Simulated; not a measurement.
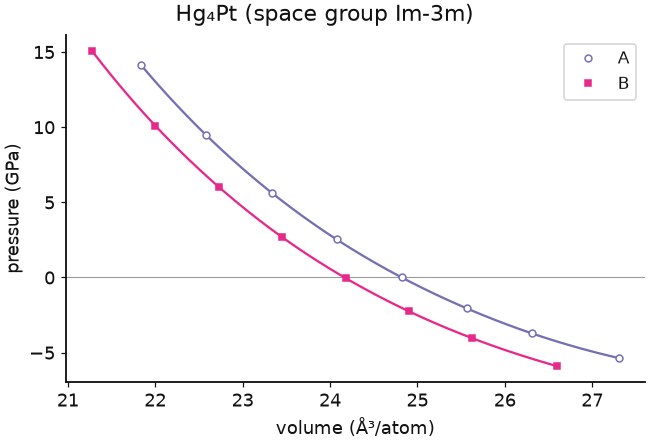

Plotted: pressure against volume, with one curve for each functional, for Hg₄Pt (space group Im-3m). The labels are replaced by letters. In alphabetical order the cases are: PBEsol; r2SCAN.

How it was computed, with an electronic-structure code: third-order Birch-Murnaghan fit to density functional energies at scaled volumes of the given relaxed cell, shape and atoms relaxed at each volume (as far as symmetry leaves them free); energies count from the fitted minimum; plane waves with PAW datasets, Γ-centred k mesh. All runs: no spin polarisation.

- k mesh: 8×8×8
- occupations: Gaussian
- smearing width: 0.1 eV

Question: Which letter stands for which functional?

Answer: A: r2SCAN; B: PBEsol.

Run times: 16 of the runs behind this (inputs of 5 atoms) needed 9.8 s to 2.2 min of wall time each (median 24 s), on one thread of Arm Neoverse V1. The hosts were shared with other jobs. The program was a development build.
